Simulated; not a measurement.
**Run report: Sb, single-point calculation**

- system: Sb (2 atoms in the cell)
- method: DFT PBEsol, scalar-relativistic, plane waves, PAW, no spin polarisation

The structure derives from an entry of the Crystallography Open Database. It belongs to a series of runs on one base structure; here: atom 1 (Sb) moved by (-0.200, -0.200) A along x and z. Figures and captions count atoms from 1; the log counts them from 0 in places.

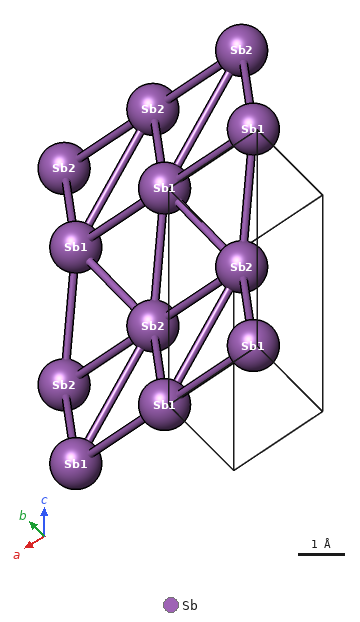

Fig. 1: The structure as given in the input (ball-and-stick view of the cell of the calculation, set on other vectors, repeated 3 × 1 × 2, seen at an oblique angle; atoms are numbered from 1 in the order of the input). An atom can appear more than once, as a periodic image. Near neighbours in the periodic cell (some may lie outside the picture): Sb has 12 Sb at 3.04 to 3.56 Å.

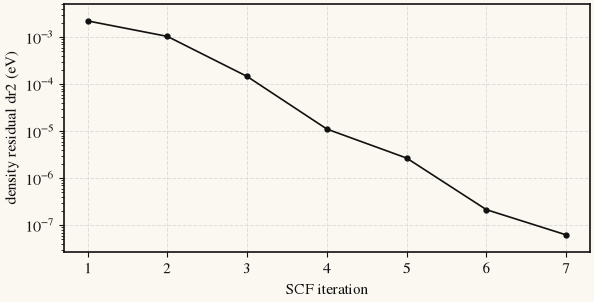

Fig. 2: Convergence of the self-consistent field: density residual dr2 against the SCF iteration. The residual falls at every step.

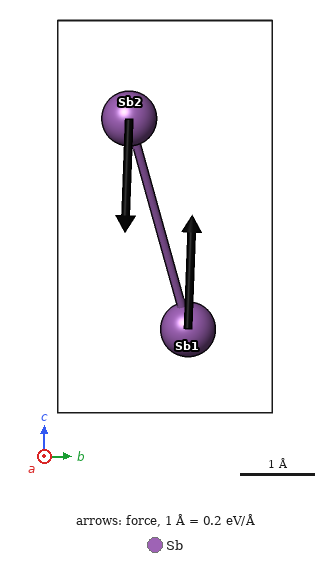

Fig. 3: Forces on the atoms as black arrows (ball-and-stick view of the cell of the calculation, set on other vectors, along the a axis; atoms are numbered from 1 in the order of the input). The largest act on Sb1, Sb2 (0.31 eV/Å). The geometry is not a stationary point of this energy.

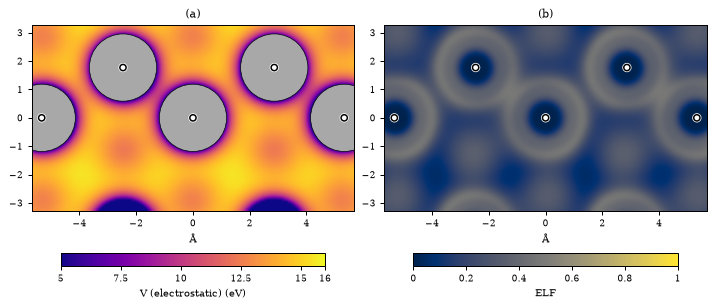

Fig. 4: (a) electrostatic potential (local pseudopotential plus Hartree) felt by an electron; (b) electron localisation function on the (110) plane of the conventional cell. Circles mark the nuclei in the plane (Sb). Grey discs, where drawn, cover atomic cores. Atoms in the plane: Sb. Sb–Sb (3.04 Å): the ELF is about 0.50 at the midpoint (nearly free electrons, as in a simple metal). Sb–Sb (3.37 Å): the ELF is about 0.30 at the midpoint; no shared electron pair. Outside the cores the potential energy rises away from the atoms and is highest about 2.3 Å from the nearest atoms; outside the discs it spans about 10 eV, and its zero is arbitrary. The plotted fields are those of the smooth pseudo-waves, so they aren't physical inside the PAW spheres.

These pictures come from the run below.

### Input file
```yaml
crystal:
  lattice:
    - [3.3690001795, 0.0, 0.0]
    - [-1.6845000898, 2.9176397408, 0.0]
    - [0.0, 0.0, 5.33]
  atoms:
    - { symbol: Sb, position: [0.2739685398, 0.6666666667, 0.2124765478] }
    - { symbol: Sb, position: [0.6666666667, 0.3333333333, 0.75] }
basis:
  ecutwfc: 420
kpoints:
  mp_grid: { grid: [18, 18, 10] }
hamiltonian:
  xc: pbesol
scf:
  occupations: { method: gaussian, width: 0.15 }
output:
  forces: true
  stress: true
  eigenvalues: true
  write_density: true
  write_potential: true
  elf: true
  volumetric_format: npy
```

Launch command:
```bash
dft run input.yaml --threads 1 --pin off --max-ram 2560MiB --backend cpu --events-out ev --progress --plain --runs-dir out
```

### Output
```
Engine: dft, aarch64-unknown-linux-gnu
Pseudopotentials: kind: paw
Pseudopotential: Sb, paw, valence charge 15, recommended cutoff 420 eV (normal), Sb.paw
Functional definition: PBEsol
  exchange = pbesol_x
  correlation = pbesol_c
Crystal: 2 atoms, lattice volume = 52.391 Å³
Basis set: ecut = 420 eV, 1037 PW (Γ), exchange–correlation on 48×48×72 points (8 copies of the dense FFT grid, shifted against one another)
Bands: 19, of which v1, the nominal top of the filled ones, is band 15 counted from 1 (14 counted from 0)
Symmetry: 2 space group operations
Space group: P-1 (ITA 2), of the structure as read, at distance tolerance 3.7e-5 Å
k-points: 1624 of 3240
Non-local potential: Sb, projectors of the file, l = 0: 2, l = 1: 2, l = 2: 2, l = 3: 2
PAW form: soft (Blöchl's): semilocal exchange-correlation on the pseudo side does not see the compensation charge
PAW frozen core: Sb, regenerated for the run's functional, and the local potential with it (the file was generated under x = pbe(κ = 0.804, μ = 0.2195149727645171), c = pbe(β = 0.06672455060314922))
PAW one-centre angular grid: Sb, 590 points (default); XC on 64 Gauss nodes
Initial density: superposition of atomic densities (neutral atoms: chi_scale 0, normalization atom), corrected by the library's trained network
Initial wavefunctions: pseudopotential atomic-orbital guess
Functional: x = pbesol(κ = 0.804, μ = 0.12345679012345678), c = pbesol(β = 0.046)
SCF iter   1: F=—  HF=-12815.694007 eV  |F-HF|=—  |Δ(HF+E_count)|=         —  Δρ=2.62e-3  dr2=2.22e-3  ethr=1.77e-3  ⟨swp⟩=5.4  Hψ=146939  notcnv=0
preconditioner: auto → Kerker (q_TF=auto, 2.486 Å⁻¹)  [metal: Δε(μ)=0.000 eV  Ē_g=8.697 eV  σ=0.150 eV  W_gap=0.00  n_scr=22 (ndim 8)  ℏωp=16.2 eV  f_vac=0.000  D(μ)=1.37/eV (n_scr^D=8)]
SCF iter   2: F=—  HF=-12815.691910 eV  |F-HF|=—  |Δ(HF+E_count)|=   2.10e-3  Δρ=1.72e-3  dr2=1.04e-3  ethr=7.42e-6  ⟨swp⟩=1.9  Hψ=51995  notcnv=0
SCF iter   3: F=—  HF=-12815.691762 eV  |F-HF|=—  |Δ(HF+E_count)|=   1.48e-4  Δρ=7.45e-4  dr2=1.46e-4  ethr=3.45e-6  ⟨swp⟩=2.0  Hψ=55011  notcnv=0
SCF iter   4: F=—  HF=-12815.691657 eV  |F-HF|=—  |Δ(HF+E_count)|=   1.04e-4  Δρ=1.15e-4  dr2=1.11e-5  ethr=4.88e-7  ⟨swp⟩=2.0  Hψ=55008  notcnv=0
SCF iter   5: F=—  HF=-12815.691655 eV  |F-HF|=—  |Δ(HF+E_count)|=   2.15e-6  Δρ=5.76e-5  dr2=2.68e-6  ethr=3.70e-8  ⟨swp⟩=2.0  Hψ=45817  notcnv=0
SCF iter   6: F=—  HF=-12815.691655 eV  |F-HF|=—  |Δ(HF+E_count)|=   6.07e-7  Δρ=1.71e-5  dr2=2.14e-7  ethr=8.92e-9  ⟨swp⟩=2.8  Hψ=52864  notcnv=0
SCF iter   7: F=-12815.691655 eV  HF=-12815.691655 eV  |F-HF|=7.10e-8  |Δ(HF+E_count)|=   3.43e-8  Δρ=1.41e-5  dr2=6.23e-8  ethr=3.33e-10  ⟨swp⟩=9.8  Hψ=200717  notcnv=0
SCF 1 converged in 7 iterations: F = -12815.691655 eV  dr2 = 6.23e-8
  greatest PAW one-centre occupation: 0.997 electrons in one spin orbital (limit 2), on the Sb atom at site 1 (counted from 0), in its partial waves of l = 2
SCF converged after 7 iterations
Free energy (F): -12815.691655 eV
Harris-Foulkes:  -12815.691655 eV  (|F-HF|=7.10e-8)
Internal energy: -12815.676214 eV  (E = F + TS)
E sigma→0 (E₀):  -12815.683934 eV
Entropy (-TS):   -0.015440 eV (-7.720 meV/atom)
Fermi energy:    11.971416 eV
--- Per-component energies (eV) ---
  E_band       = -279.231075
  E_kinetic    = 415.400989
  E_local      = -2857.187448  (includes V_loc(G=0)·N_el)
  E_nonlocal   = 727.025256
  E_hartree    = 1307.516047
  E_xc         = -275.930164
  E_vxc        = -194.415441  (∫ρ·V_xc dr)
  E_paw        = -8997.648773  (= ΣΔE_a)
  E_vpaw       = -985.100235  (= ΣTr[D̂ρ^β])
  E_aug_tail   = -0.000004  (compensation charges beyond the density's cutoff)
  E_ewald      = -3135.515832
  E_core_change = 0.663714  (= ΣΔE_core)
  E_smearing   = -0.015440  (= −TS)
  E_closure    = 0.000000  (closes the sum)
  Σ components = -12815.691655   (vs F -12815.691655, Δ=0.00e0)
--- Forces (eV/Å), atoms counted from 1 ---
  atom   1  Sb     0.00822863    -0.00892617     0.31207498
  atom   2  Sb    -0.00822863     0.00892617    -0.31207498
  max |Σ_I F_I| component: 0.00e0 eV/Å
--- Stress (GPa, compression-positive) ---
        0.588386       0.696279       0.201050
        0.696279       0.726377       0.076550
        0.201050       0.076550       1.709377
  P = ⅓ Tr σ = 1.0080 GPa (10.080 kbar)
--- Band table (eV; the first three rows and the last of 1624) ---
  k-point 0: bands = ["-17.2836", "-17.2719", "-17.2640", "-17.2543", "-17.2511", "-17.2427", "-17.2364", "-17.2196", "-17.1861", "-17.1627", "-1.3026", "3.0911", "6.0910", "14.9447", "15.5701", "16.6561", "17.4403", "18.1403", "19.5199"]
  k-point 1: bands = ["-17.2833", "-17.2720", "-17.2643", "-17.2543", "-17.2524", "-17.2432", "-17.2355", "-17.2176", "-17.1860", "-17.1639", "-1.2538", "2.7855", "6.5064", "14.9889", "15.5982", "16.6439", "17.3697", "17.6287", "19.5097"]
  k-point 2: bands = ["-17.2823", "-17.2722", "-17.2648", "-17.2553", "-17.2547", "-17.2445", "-17.2323", "-17.2129", "-17.1858", "-17.1673", "-1.1100", "2.1530", "7.4686", "15.1157", "15.6760", "16.3482", "16.6122", "17.2226", "19.5658"]
  k-point 1623: bands = ["-17.2982", "-17.2765", "-17.2662", "-17.2567", "-17.2504", "-17.2021", "-17.1786", "-17.1769", "-17.1754", "-17.1619", "2.8027", "3.6407", "6.3325", "7.0057", "12.8673", "13.7040", "13.8152", "14.2758", "17.5581"]
```

### Key numbers

```tsv
quantity	value
outcome	converged
space group (tolerance 0.01 Å)	P-1 (2)
electrons treated	30
free energy	−12815.6917 eV
Fermi energy	11.971 eV
gap on the k-point mesh	none (metallic)
pressure	1.01 GPa
largest force (length of the vector)	0.312 eV/Å
hardware	1 thread of Arm Neoverse V2, 24 GiB of memory available, shared host
wall time	83 s
peak memory	1.3 GiB
```
